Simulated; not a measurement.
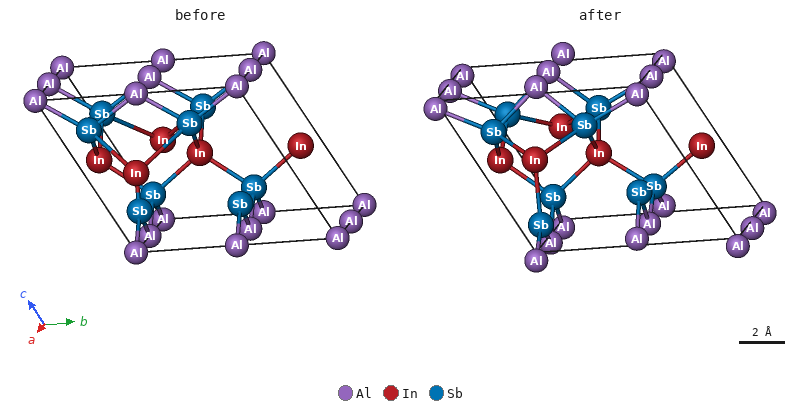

The structure of a defect cell of composition Al4In3Sb8 (started half-way along a vacancy jump, in the symmetry of that start) before (left) and after (right) a relaxation, at one scale.

The picture is a ball-and-stick view of the cell of the calculation, seen from a free direction.

The calculation used an electronic-structure code, DFT PBE, scalar-relativistic, plane waves, PAW.

Input file:
```yaml
crystal:
  lattice:
    - [9.0766373443, 0.0, 0.0]
    - [0.0, -9.0766373443, 0.0]
    - [-4.5383186722, 4.5383186722, -6.430710872]
  atoms:
    - { symbol: Al, position: [1.0, 0.5, 1.0] }
    - { symbol: Al, position: [1.0, 1.0, 1.0] }
    - { symbol: Al, position: [0.5, 0.5, 1.0] }
    - { symbol: Al, position: [0.5, 1.0, 1.0] }
    - { symbol: In, position: [1.0, 0.25, 0.5] }
    - { symbol: In, position: [0.5, 0.0, 0.5] }
    - { symbol: In, position: [0.5, 0.5, 0.5] }
    - { symbol: Sb, position: [0.3838067331, 0.1338067331, 0.7676134662] }
    - { symbol: Sb, position: [0.3838067331, 0.6338067331, 0.7676134662] }
    - { symbol: Sb, position: [0.8838067331, 0.1338067331, 0.7676134662] }
    - { symbol: Sb, position: [0.8838067331, 0.6338067331, 0.7676134662] }
    - { symbol: Sb, position: [0.8661932669, 0.1161932669, 0.2323865338] }
    - { symbol: Sb, position: [0.8661932669, 0.6161932669, 0.2323865338] }
    - { symbol: Sb, position: [0.3661932669, 0.1161932669, 0.2323865338] }
    - { symbol: Sb, position: [0.3661932669, 0.6161932669, 0.2323865338] }
basis:
  ecutwfc: 420
kpoints:
  mp_grid: { grid: [4, 4, 4] }
hamiltonian:
  xc: pbe
scf:
  occupations: { method: gaussian, width: 0.1 }
output:
  forces: true
  stress: true
  eigenvalues: true
  write_density: true
  write_potential: true
  elf: true
  volumetric_format: npy
relax:
  adjacent_minimum: "off"
  f_tol: 0.02
  max_steps: 60
  escape_saddle: false
```

Command:
```bash
dft run input.yaml --threads 4 --pin off --max-ram 9216MiB --backend cpu --events-out ev --progress --plain --runs-dir out
```

Q: Describe what moved and what it gained.

A: After 7 geometry steps the energy has fallen by 16.379 eV per cell of the calculation. The largest force component goes from 58 to 0.015 eV/Å. The largest move is that of Sb12, 0.62 Å along [−1 −1 −2]. Largest moves by element: Sb 0.62 Å, In 0.60 Å, Al 0.38 Å. The cell doesn't change. Among the contacts that change: In5–Sb12 1.721 → 2.946 Å, In5–Sb10 3.641 → 3.153 Å, Al1–Sb15 2.717 → 2.782 Å, In6–Sb10 2.848 → 2.905 Å. Bond angles that change, for instance: Sb8–Al3–Sb9 113.3° → 95.7°, Al2–Sb12–Al4 113.3° → 127.6°, Sb10–Al2–Sb11 113.3° → 127.2°. Cost: 4 min on 4 threads of Arm Neoverse V2, with other jobs on the host, peak memory 1.9 GiB.
